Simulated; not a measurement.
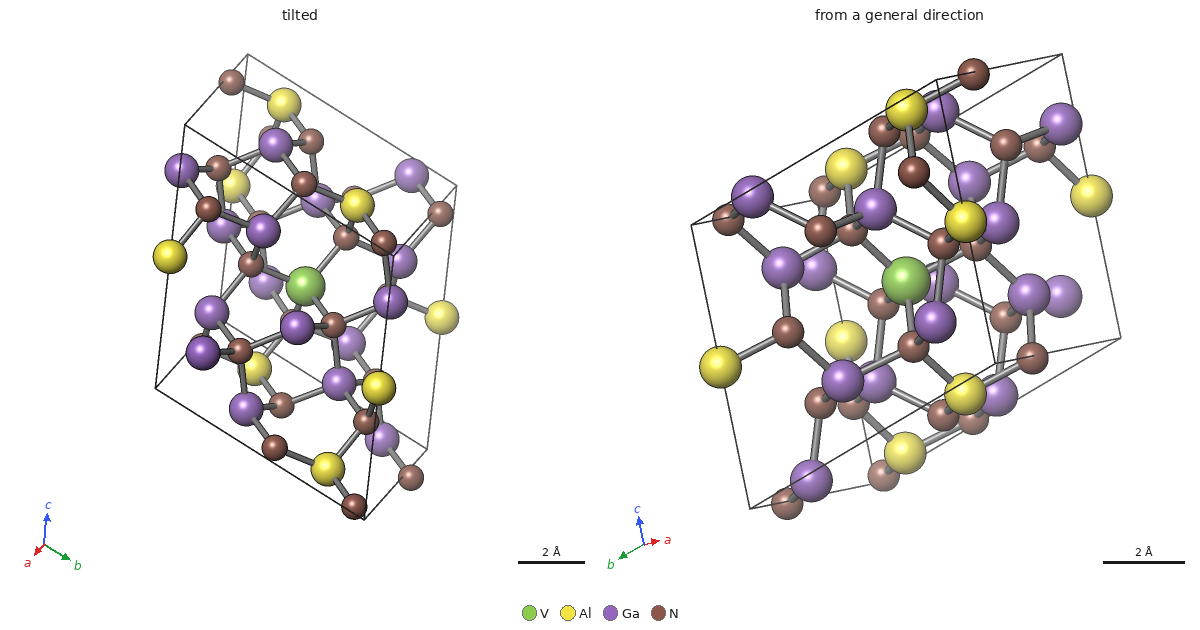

Drawn in the ball-and-stick manner and seen slightly off an axis and from a general direction. The supercell is outlined; an atom on or near a face, edge or corner is repeated at each equivalent position. The host is AlGa3N4, in a cell of 32 sites, and the cell is neutral.

Question: What imperfection does the supercell contain?

Answer: Vanadium on an aluminium site (a substitutional impurity). It is bonded to four N in a tetrahedral arrangement at about 2.0 Å.

All computed values are from DFT PBE, scalar-relativistic, plane waves, PAW. Settings: a 420 eV plane-wave basis, 2×2×2 k-mesh, Gaussian smearing of 0.01 eV, collinear spins.

Question: Is the defect magnetic?

Answer: Yes, a net moment of 2.0 μB per cell in this solution.

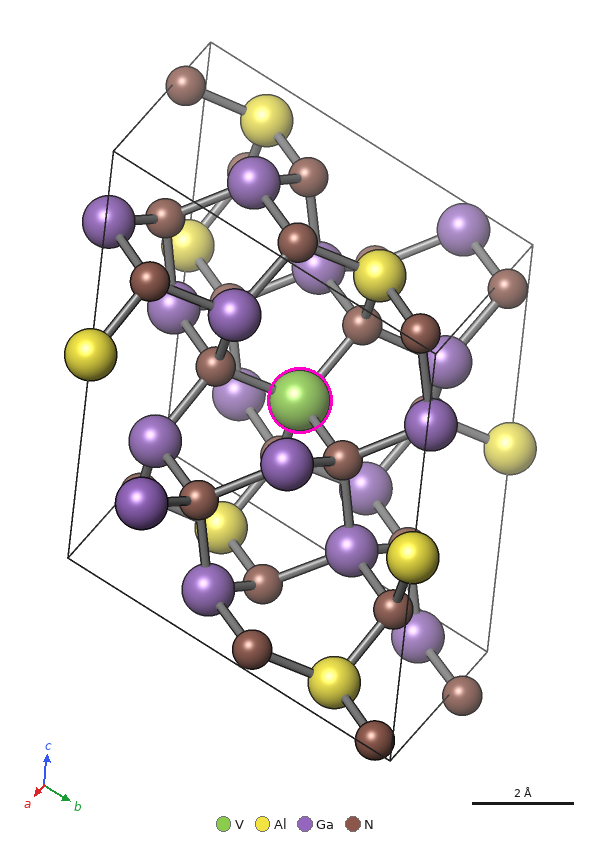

The same cell with a ring at the defect's site.

The atoms were relaxed in the host's cell with DFT PBE, scalar-relativistic, plane waves, PAW.

The PBE relaxation behind this (32 atoms in its input) took 93 s on 4 threads of Arm Neoverse V2, with a peak memory of 1.5 GiB. Launch command: `dft run input.yaml --threads 4 --pin off --max-ram 10240MiB --backend cpu --events-out ev --progress --plain --runs-dir out`. The machine was shared, and the program was a development build.
